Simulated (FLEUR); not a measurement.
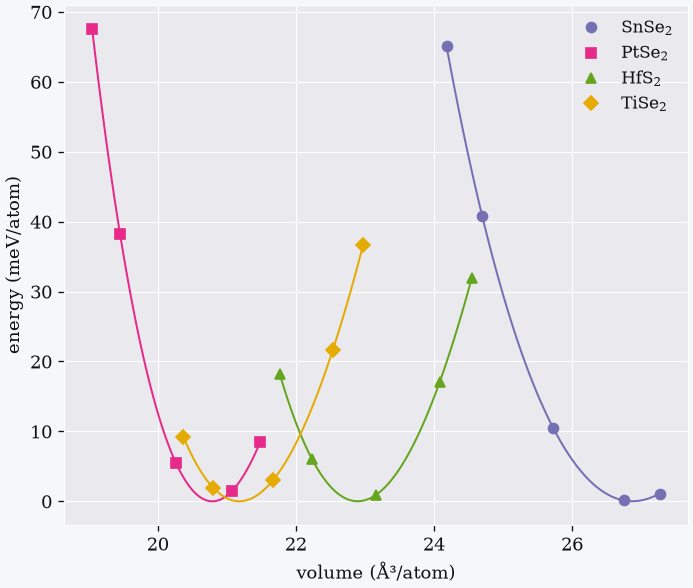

The plot gives the computed energy against volume, with one curve for each compound, for HfS₂, PtSe₂, SnSe₂ and TiSe₂ (all in space group P-3m1 (No. 164)).

Calculation (FLEUR MaX-R8.1 (later development tree)): all-electron LAPW DFT, no spin polarisation; energies at scaled volumes of the given cell, shape and fractions fixed, counted from the fit's minimum, third-order Birch-Murnaghan fit. Level: Wigner.

- occupations: Fermi–Dirac
- smearing width: 0.05 eV
- potentials: all electron

Settings that differ: SnSe2: k mesh 8×8×5; PtSe2: k mesh 8×8×5; HfS2: k mesh 8×8×5; TiSe2: k mesh 9×9×5.

Tabulate the plotted points.

SnSe₂:
| volume (Å³/atom) | energy (meV/atom) |
| --- | --- |
| 24.18 | 65.06 |
| 24.70 | 40.86 |
| 25.73 | 10.48 |
| 26.76 | 0.12 |
| 27.27 | 1.10 |

PtSe₂:
| volume (Å³/atom) | energy (meV/atom) |
| --- | --- |
| 19.05 | 67.58 |
| 19.45 | 38.18 |
| 20.27 | 5.42 |
| 21.08 | 1.51 |
| 21.48 | 8.43 |

HfS₂:
| volume (Å³/atom) | energy (meV/atom) |
| --- | --- |
| 21.77 | 18.16 |
| 22.23 | 6.07 |
| 23.16 | 0.90 |
| 24.08 | 17.10 |
| 24.55 | 31.95 |

TiSe₂:
| volume (Å³/atom) | energy (meV/atom) |
| --- | --- |
| 20.37 | 9.24 |
| 20.80 | 1.88 |
| 21.67 | 3.10 |
| 22.54 | 21.68 |
| 22.97 | 36.59 |

Note: spin-orbit coupling left out, heavy elements (PtSe2); the atomic fractions, and in a volume scan the shape, are frozen while scaling, which makes layered, chain and framework solids too stiff.
